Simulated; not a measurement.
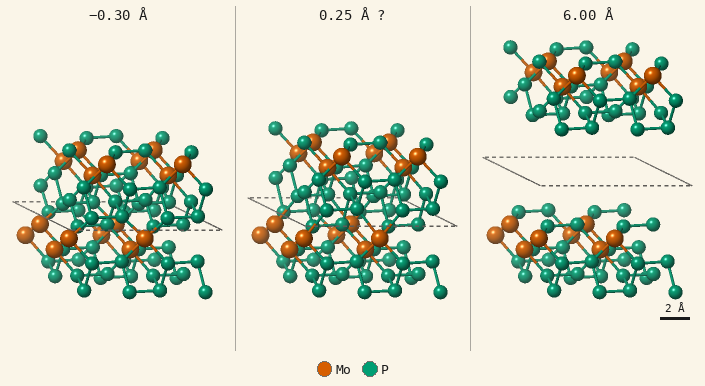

A scan of solid MoP4 (C2/c): the crystal is pulled apart rigidly along the normal of the (0 −1 0) plane of the conventional cell, at a cut between a plane of P below and one of P above, 1.38 Å apart. One cut stands in each cell, which starts 11.1 Å high; nothing is relaxed, and the dashed outline marks the cut. Style: ball-and-stick. Shown: the layers on both sides of the cut, from the side, nearly along the cut plane.

Theory: DFT PBEsol, scalar-relativistic, plane waves, PAW. (plane-wave cutoff 420 eV; k-point mesh 8 × 7 × 4; occupations gaussian; smearing width 0.15 eV; no spin polarisation). Energies (free energies at the smearing named) are counted from the relaxed crystal.

| opening (Å) | ΔE per area (J/m²) |
| --- | --- |
| −0.30 | 0.952 |
| 0.00 | 0.000 |
| 0.25 | ? |
| 0.50 | 0.965 |
| 1.00 | 2.120 |
| 1.50 | 2.791 |
| 2.00 | 3.100 |
| 3.00 | 3.275 |
| 6.00 | 3.307 |

**Estimate the missing energy from the other rows, and compare with the calculation.**

A straight line between the two neighbours gives 0.482 J/m². A cubic through the four nearest rows (−0.30, 0.00, 0.50, 1.00) gives, with Lagrange weights, (−0.1502)(0.952) + (0.6875)(0.000) + (0.5156)(0.965) + (−0.0529)(2.120) = 0.242 J/m². The calculation gives 0.329 J/m², so the cubic is 0.087 J/m² too low and the straight line 0.153 J/m² too high, as the curve bends upwards here.

The whole profile:

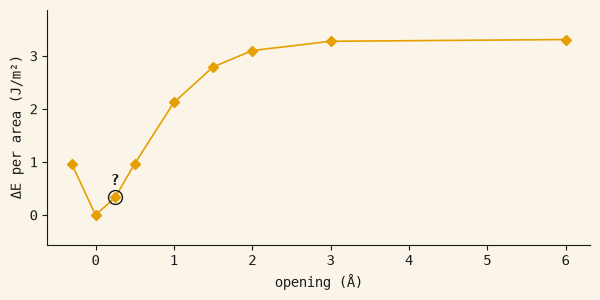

Cost: 9 of the runs behind this (PBEsol single point; inputs of 20 atoms) took 35 s to 1.9 min of wall time each (median 71 s), on 2 threads of Intel Xeon 6975P-C (Granite Rapids). Launch command: `dft run input.yaml --threads 2 --pin off --max-ram 5120MiB --backend cpu --events-out ev --progress --plain --runs-dir out`. The hosts were shared with other jobs. The program was a development build.
